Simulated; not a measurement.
## Geometry relaxation, with input and output: BaTiO3 (part 1 of 3)

The run: geometry relaxation of BaTiO3 (5 atoms in the cell). Method and program: DFT PBEsol, scalar-relativistic, plane waves, PAW, no spin polarisation.

The structure derives from a Materials Project entry.

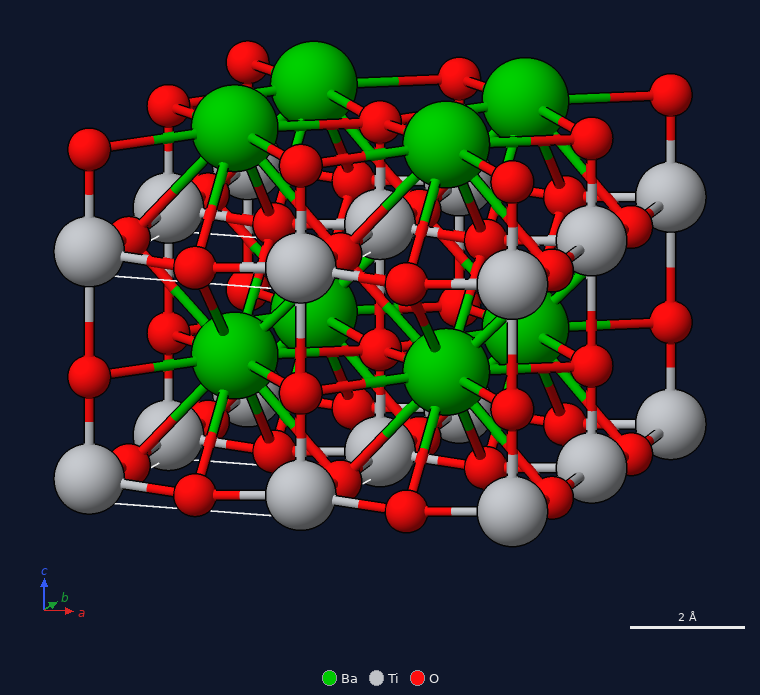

**Figure 1.** The input geometry (ball-and-stick view of the cell of the calculation, repeated 2 × 2 × 2, seen slightly off an axis).

Key numbers

- outcome: converged
- space group (tolerance 0.01 Å): P4mm (99)
- electrons treated: 40
- free energy: −10027.4785 eV
- Fermi energy: 11.376 eV
- gap on the k-point mesh: 1.85 eV
- pressure: 0.00 GPa
- final volume: 63.27 Å³
- largest force (length of the vector) at the end: under 0.001 eV/Å
- final cell: a = 3.955 Å, b = 3.955 Å, c = 4.044 Å, α = 90.00°, β = 90.00°, γ = 90.00°
- hardware: 1 thread of Arm Neoverse V2, 24 GiB of memory available, shared host
- wall time: 2.5 min
- peak memory: 0.45 GiB

The input
```yaml
crystal:
  lattice:
    - [3.99037921, 0.0, 0.0]
    - [0.0, 3.99037921, 0.0]
    - [0.0, 0.0, 4.10265539]
  atoms:
    - { symbol: Ba, position: [0.5, 0.5, 0.58254146] }
    - { symbol: Ti, position: [0.0, 0.0, 0.1000427] }
    - { symbol: O, position: [0.0, 0.5, 0.06422054] }
    - { symbol: O, position: [0.5, 0.0, 0.06422054] }
    - { symbol: O, position: [0.0, 0.0, 0.54897175] }
basis:
  ecutwfc: 420
kpoints:
  mp_grid: { grid: [8, 8, 8] }
hamiltonian:
  xc: pbesol
scf:
  occupations: { method: gaussian, width: 0.02 }
output:
  forces: true
  stress: true
  eigenvalues: true
relax:
  adjacent_minimum: "off"
  f_tol: 0.005
  max_steps: 80
  cell: { stress_tol: 0.05 }
```

Run as:
```bash
dft run input.yaml --threads 1 --pin off --max-ram 2560MiB --backend cpu --events-out ev --progress --plain --runs-dir out
```

What the program printed
```
Engine: dft, aarch64-unknown-linux-gnu
Pseudopotentials: kind: paw
Pseudopotential: Ba, paw, valence charge 10, recommended cutoff 420 eV (normal), Ba.paw
Pseudopotential: Ti, paw, valence charge 12, recommended cutoff 420 eV (normal), Ti.paw
Pseudopotential: O, paw, valence charge 6, recommended cutoff 420 eV (normal), O.paw
Functional definition: PBEsol
  exchange = pbesol_x
  correlation = pbesol_c
Crystal: 5 atoms, lattice volume = 65.327 Å³
Basis set: ecut = 420 eV, 1293 PW (Γ), exchange–correlation on 54×54×60 points (8 copies of the dense FFT grid, shifted against one another)
Bands: 25, of which v1, the nominal top of the filled ones, is band 20 counted from 1 (19 counted from 0)
Symmetry: 8 space group operations
Space group: P4mm (ITA 99), of the structure as read, at distance tolerance 4.0e-5 Å
k-points: 75 of 512 (time reversal used)
Non-local potential: Ba, projectors of the file, l = 0: 3, l = 1: 2, l = 2: 2, l = 3: 2
Non-local potential: Ti, projectors of the file, l = 0: 3, l = 1: 2, l = 2: 3, l = 3: 1
Non-local potential: O, projectors of the file, l = 0: 2, l = 1: 2, l = 2: 1
PAW form: soft (Blöchl's): semilocal exchange-correlation on the pseudo side does not see the compensation charge
PAW frozen core: Ba, regenerated for the run's functional, and the local potential with it (the file was generated under x = pbe(κ = 0.804, μ = 0.2195149727645171), c = pbe(β = 0.06672455060314922))
PAW frozen core: Ti, regenerated for the run's functional, and the local potential with it (the file was generated under x = pbe(κ = 0.804, μ = 0.2195149727645171), c = pbe(β = 0.06672455060314922))
PAW frozen core: O, regenerated for the run's functional, and the local potential with it (the file was generated under x = pbe(κ = 0.804, μ = 0.2195149727645171), c = pbe(β = 0.06672455060314922))
PAW one-centre angular grid: Ba, 194 points (default); XC on 64 Gauss nodes
PAW one-centre angular grid: Ti, 590 points (default); XC on 64 Gauss nodes
PAW one-centre angular grid: O, 110 points (default); XC on 64 Gauss nodes
Initial density: superposition of atomic densities (neutral atoms: chi_scale 0, normalization atom), corrected by the library's trained network
Initial wavefunctions: pseudopotential atomic-orbital guess
Functional: x = pbesol(κ = 0.804, μ = 0.12345679012345678), c = pbesol(β = 0.046)
SCF iter   1: F=—  HF=-10027.484808 eV  |F-HF|=—  |Δ(HF+E_count)|=         —  Δρ=1.70e-2  dr2=1.65e-1  ethr=1.77e-3  ⟨swp⟩=6.3  Hψ=9473  notcnv=0
preconditioner: auto → Resta (q_TF=auto, 2.514 Å⁻¹)  ε∞=5.8  [insulator: Δε(μ)=1.595 eV  Ē_g=11.905 eV  σ=0.020 eV  W_gap=1.00  n_scr=18 (ndim 8)  ℏωp=26.0 eV  f_vac=0.000  D(μ)=0.00/eV (n_scr^D=0)  ε∞_Penn≈5.8]
SCF iter   2: F=—  HF=-10027.451332 eV  |F-HF|=—  |Δ(HF+E_count)|=   3.35e-2  Δρ=4.26e-3  dr2=1.44e-2  ethr=4.12e-4  ⟨swp⟩=2.5  Hψ=3524  notcnv=0  defer=74
SCF iter   3: F=—  HF=-10027.449653 eV  |F-HF|=—  |Δ(HF+E_count)|=   1.68e-3  Δρ=1.45e-3  dr2=1.68e-3  ethr=3.61e-5  ⟨swp⟩=2.0  Hψ=2788  notcnv=0  defer=75
SCF iter   4: F=—  HF=-10027.449446 eV  |F-HF|=—  |Δ(HF+E_count)|=   2.07e-4  Δρ=1.42e-4  dr2=1.34e-5  ethr=4.21e-6  ⟨swp⟩=2.0  Hψ=3427  notcnv=0  defer=75
SCF iter   5: F=—  HF=-10027.449592 eV  |F-HF|=—  |Δ(HF+E_count)|=   1.46e-4  Δρ=2.73e-5  dr2=4.59e-7  ethr=3.34e-8  ⟨swp⟩=2.1  Hψ=3151  notcnv=0  defer=75
SCF iter   6: F=-10027.449592 eV  HF=-10027.449592 eV  |F-HF|=1.44e-9  |Δ(HF+E_count)|=   1.64e-7  Δρ=6.13e-6  dr2=2.41e-8  ethr=2.50e-10  ⟨swp⟩=10.5  Hψ=10231  notcnv=0
SCF 1 converged in 6 iterations: F = -10027.449592 eV  dr2 = 2.41e-8
  greatest PAW one-centre occupation: 0.999 electrons in one spin orbital (limit 2), on the Ti atom at site 1 (counted from 0), in its partial waves of l = 0
relax step   1: F+E_penalty+E_count = -10027.44959189 eV  Δ(F+E_penalty+E_count) = +0.000e0 eV  max|allowed force component| = 1.712e-1 eV/Å  Δτ_max = 0.0000 Å  P = -4.663 GPa  Ω = 65.327 Å³  (6 SCF iters, dr2 threshold 1.00e-7 eV, accepted)
Crystal: 5 atoms, lattice volume = 63.149 Å³
Basis set: ecut = 420 eV, 1229 PW (Γ), exchange–correlation on 54×54×60 points (8 copies of the dense FFT grid, shifted against one another)
Initial density: handed on by an earlier stage of this run
Initial wavefunctions: those handed on with the density
iter 1 solved again at ethr=2.15e-5 eV; its pass at ethr=3.10e-3 eV (dr2=8.60e-3 eV) is discarded
SCF iter   1: F=—  HF=-10027.485074 eV  |F-HF|=—  |Δ(HF+E_count)|=         —  Δρ=4.12e-3  dr2=8.76e-3  ethr=2.15e-5  ⟨swp⟩=1.1  Hψ=10173  notcnv=0
preconditioner: auto → Resta (q_TF=auto, 2.528 Å⁻¹)  ε∞=5.7  [insulator: Δε(μ)=1.914 eV  Ē_g=12.187 eV  σ=0.020 eV  W_gap=1.00  n_scr=18 (ndim 8)  ℏωp=26.4 eV  f_vac=0.000  D(μ)=0.00/eV (n_scr^D=0)  ε∞_Penn≈5.7]
SCF iter   2: F=—  HF=-10027.483749 eV  |F-HF|=—  |Δ(HF+E_count)|=   1.33e-3  Δρ=1.58e-3  dr2=1.62e-3  ethr=2.15e-5  ⟨swp⟩=2.4  Hψ=2975  notcnv=0
SCF iter   3: F=—  HF=-10027.483546 eV  |F-HF|=—  |Δ(HF+E_count)|=   2.03e-4  Δρ=4.37e-4  dr2=1.64e-4  ethr=4.04e-6  ⟨swp⟩=1.3  Hψ=1998  notcnv=0
SCF iter   4: F=—  HF=-10027.483644 eV  |F-HF|=—  |Δ(HF+E_count)|=   9.76e-5  Δρ=7.67e-5  dr2=3.00e-6  ethr=4.10e-7  ⟨swp⟩=2.2  Hψ=2990  notcnv=0
iter 5 did not close the SCF: its close was put off for the readings that it lacked (scf_convergence_deferred on its scf_iter line)
SCF iter   5: F=-10027.483644 eV  HF=-10027.483644 eV  |F-HF|=1.25e-8  |Δ(HF+E_count)|=   3.43e-7  Δρ=1.30e-5  dr2=7.20e-8  ethr=7.50e-9  ⟨swp⟩=2.0  Hψ=2876  notcnv=0
SCF iter   6: F=-10027.483644 eV  HF=-10027.483644 eV  |F-HF|=1.70e-9  |Δ(HF+E_count)|=   1.75e-8  Δρ=2.54e-6  dr2=3.88e-9  ethr=1.80e-10  ⟨swp⟩=3.0  Hψ=6754  notcnv=0
SCF 2 converged in 6 iterations: F = -10027.483644 eV  dr2 = 3.88e-9
relax step   2: F+E_penalty+E_count = -10027.48364391 eV  Δ(F+E_penalty+E_count) = -3.405e-2 eV  max|allowed force component| = 1.020e-1 eV/Å  Δτ_max = 0.0133 Å  P = +0.802 GPa  Ω = 63.149 Å³  energy of the carried Pulay correction = +8.059e-3 eV  (6 SCF iters, dr2 threshold 5.00e-7 eV, accepted)
Crystal: 5 atoms, lattice volume = 63.475 Å³
iter 1 solved again at ethr=1.20e-6 eV; its pass at ethr=3.10e-3 eV (dr2=4.81e-4 eV) is discarded
SCF iter   1: F=—  HF=-10027.483940 eV  |F-HF|=—  |Δ(HF+E_count)|=         —  Δρ=8.70e-4  dr2=5.05e-4  ethr=1.20e-6  ⟨swp⟩=2.0  Hψ=9833  notcnv=0
preconditioner: auto → Resta (q_TF=auto, 2.526 Å⁻¹)  ε∞=5.7  [insulator: Δε(μ)=1.840 eV  Ē_g=12.121 eV  σ=0.020 eV  W_gap=1.00  n_scr=18 (ndim 8)  ℏωp=26.4 eV  f_vac=0.000  D(μ)=0.00/eV (n_scr^D=0)  ε∞_Penn≈5.7]
SCF iter   2: F=—  HF=-10027.483853 eV  |F-HF|=—  |Δ(HF+E_count)|=   8.62e-5  Δρ=4.08e-4  dr2=1.46e-4  ethr=1.20e-6  ⟨swp⟩=1.7  Hψ=2599  notcnv=0
SCF iter   3: F=—  HF=-10027.483941 eV  |F-HF|=—  |Δ(HF+E_count)|=   8.74e-5  Δρ=1.04e-4  dr2=8.40e-6  ethr=3.65e-7  ⟨swp⟩=2.6  Hψ=3013  notcnv=0
iter 4 did not close the SCF: its close was put off for the readings that it lacked (scf_convergence_deferred on its scf_iter line)
SCF iter   4: F=-10027.483939 eV  HF=-10027.483939 eV  |F-HF|=6.35e-8  |Δ(HF+E_count)|=   1.71e-6  Δρ=2.36e-5  dr2=2.46e-7  ethr=2.10e-8  ⟨swp⟩=2.0  Hψ=3171  notcnv=0
iter 5 did not close the SCF: its close was put off for the readings that it lacked (scf_convergence_deferred on its scf_iter line)
SCF iter   5: F=-10027.483939 eV  HF=-10027.483939 eV  |F-HF|=3.31e-9  |Δ(HF+E_count)|=   1.02e-7  Δρ=3.91e-6  dr2=6.89e-9  ethr=6.15e-10  ⟨swp⟩=2.0  Hψ=2865  notcnv=0
SCF iter   6: F=-10027.483939 eV  HF=-10027.483939 eV  |F-HF|=5.46e-11  |Δ(HF+E_count)|=   4.77e-9  Δρ=6.94e-7  dr2=2.09e-10  ethr=1.72e-11  ⟨swp⟩=2.2  Hψ=5906  notcnv=0
SCF 3 converged in 6 iterations: F = -10027.483939 eV  dr2 = 2.09e-10
relax step   3: F+E_penalty+E_count = -10027.48393927 eV  Δ(F+E_penalty+E_count) = -2.954e-4 eV  max|allowed force component| = 5.749e-2 eV/Å  Δτ_max = 0.0081 Å  P = -0.053 GPa  Ω = 63.475 Å³  energy of the carried Pulay correction = +6.836e-3 eV  (6 SCF iters, dr2 threshold 5.00e-7 eV, accepted)
Crystal: 5 atoms, lattice volume = 62.805 Å³
iter 1 solved again at ethr=2.17e-4 eV; its pass at ethr=3.10e-3 eV (dr2=8.67e-2 eV) is discarded
SCF iter   1: F=—  HF=-10027.481882 eV  |F-HF|=—  |Δ(HF+E_count)|=         —  Δρ=1.31e-2  dr2=8.63e-2  ethr=2.17e-4  ⟨swp⟩=1.0  Hψ=10009  notcnv=0
preconditioner: auto → Resta (q_TF=auto, 2.531 Å⁻¹)  ε∞=5.8  [insulator: Δε(μ)=1.847 eV  Ē_g=12.107 eV  σ=0.020 eV  W_gap=1.00  n_scr=18 (ndim 8)  ℏωp=26.5 eV  f_vac=0.000  D(μ)=0.00/eV (n_scr^D=0)  ε∞_Penn≈5.8]
SCF iter   2: F=—  HF=-10027.465267 eV  |F-HF|=—  |Δ(HF+E_count)|=   1.66e-2  Δρ=7.07e-3  dr2=2.77e-2  ethr=2.16e-4  ⟨swp⟩=2.1  Hψ=2287  notcnv=0
SCF iter   3: F=—  HF=-10027.458051 eV  |F-HF|=—  |Δ(HF+E_count)|=   7.22e-3  Δρ=6.88e-4  dr2=2.63e-4  ethr=6.93e-5  ⟨swp⟩=2.3  Hψ=2961  notcnv=0
SCF iter   4: F=—  HF=-10027.458063 eV  |F-HF|=—  |Δ(HF+E_count)|=   1.22e-5  Δρ=2.10e-4  dr2=2.38e-5  ethr=6.59e-7  ⟨swp⟩=2.3  Hψ=3224  notcnv=0
SCF iter   5: F=—  HF=-10027.458224 eV  |F-HF|=—  |Δ(HF+E_count)|=   1.60e-4  Δρ=4.03e-5  dr2=1.59e-6  ethr=5.95e-8  ⟨swp⟩=2.7  Hψ=3506  notcnv=0
SCF iter   6: F=-10027.458223 eV  HF=-10027.458223 eV  |F-HF|=5.67e-8  |Δ(HF+E_count)|=   1.21e-7  Δρ=1.45e-5  dr2=1.29e-7  ethr=5.16e-10  ⟨swp⟩=7.2  Hψ=9860  notcnv=0
SCF 4 converged in 6 iterations: F = -10027.458223 eV  dr2 = 1.29e-7
relax step   4: F+E_penalty+E_count = -10027.45822340 eV  Δ(F+E_penalty+E_count) = +2.572e-2 eV  max|allowed force component| = 9.191e-2 eV/Å  Δτ_max = 0.1037 Å  P = -0.327 GPa  Ω = 62.805 Å³  energy of the carried Pulay correction = +9.357e-3 eV  (6 SCF iters, dr2 threshold 2.07e-7 eV, rejected (line search))
Crystal: 5 atoms, lattice volume = 63.087 Å³
iter 1 solved again at ethr=4.85e-5 eV; its pass at ethr=3.10e-3 eV (dr2=1.94e-2 eV) is discarded
SCF iter   1: F=—  HF=-10027.480564 eV  |F-HF|=—  |Δ(HF+E_count)|=         —  Δρ=6.41e-3  dr2=2.00e-2  ethr=4.85e-5  ⟨swp⟩=1.3  Hψ=9122  notcnv=0
preconditioner: auto → Resta (q_TF=auto, 2.529 Å⁻¹)  ε∞=5.9  [insulator: Δε(μ)=1.784 eV  Ē_g=11.982 eV  σ=0.020 eV  W_gap=1.00  n_scr=18 (ndim 8)  ℏωp=26.4 eV  f_vac=0.000  D(μ)=0.00/eV (n_scr^D=0)  ε∞_Penn≈5.9]
SCF iter   2: F=—  HF=-10027.476529 eV  |F-HF|=—  |Δ(HF+E_count)|=   4.04e-3  Δρ=3.49e-3  dr2=6.50e-3  ethr=4.85e-5  ⟨swp⟩=2.0  Hψ=2248  notcnv=0
SCF iter   3: F=—  HF=-10027.474816 eV  |F-HF|=—  |Δ(HF+E_count)|=   1.71e-3  Δρ=3.57e-4  dr2=5.67e-5  ethr=1.62e-5  ⟨swp⟩=2.0  Hψ=2966  notcnv=0
SCF iter   4: F=—  HF=-10027.474984 eV  |F-HF|=—  |Δ(HF+E_count)|=   1.68e-4  Δρ=9.85e-5  dr2=4.80e-6  ethr=1.42e-7  ⟨swp⟩=2.3  Hψ=3040  notcnv=0
SCF iter   5: F=—  HF=-10027.474983 eV  |F-HF|=—  |Δ(HF+E_count)|=   1.49e-6  Δρ=1.86e-5  dr2=3.20e-7  ethr=1.20e-8  ⟨swp⟩=2.5  Hψ=3295  notcnv=0
SCF iter   6: F=—  HF=-10027.474984 eV  |F-HF|=—  |Δ(HF+E_count)|=   1.54e-6  Δρ=5.20e-6  dr2=2.20e-8  ethr=8.01e-10  ⟨swp⟩=2.5  Hψ=3475  notcnv=0
SCF iter   7: F=—  HF=-10027.474984 eV  |F-HF|=—  |Δ(HF+E_count)|=   2.00e-9  Δρ=2.68e-6  dr2=3.51e-9  ethr=5.50e-11  ⟨swp⟩=2.1  Hψ=3183  notcnv=0
SCF iter   8: F=—  HF=-10027.474984 eV  |F-HF|=—  |Δ(HF+E_count)|=  6.35e-10  Δρ=6.28e-7  dr2=2.02e-10  ethr=8.78e-12  ⟨swp⟩=2.0  Hψ=3145  notcnv=0
SCF iter   9: F=-10027.474984 eV  HF=-10027.474984 eV  |F-HF|=7.28e-12  |Δ(HF+E_count)|=  2.73e-11  Δρ=1.93e-7  dr2=1.63e-11  ethr=1.00e-12  ⟨swp⟩=5.3  Hψ=7126  notcnv=0
the search or the solves at the SCF's close seem to have found levels that the self-consistency loop had missed (the run counts 1). By its estimate they hold under 1e-12 electrons; where the run keeps them, the occupations were computed again with them
SCF 5 converged in 9 iterations: F = -10027.474984 eV  dr2 = 1.63e-11
relax step   5: F+E_penalty+E_count = -10027.47498443 eV  Δ(F+E_penalty+E_count) = +8.955e-3 eV  max|allowed force component| = 2.702e-1 eV/Å  Δτ_max = 0.0507 Å  P = -0.513 GPa  Ω = 63.087 Å³  energy of the carried Pulay correction = +8.293e-3 eV  (9 SCF iters, rejected (line search))
Crystal: 5 atoms, lattice volume = 63.392 Å³
iter 1 solved again at ethr=5.50e-5 eV; its pass at ethr=3.10e-3 eV (dr2=2.20e-2 eV) is discarded
```
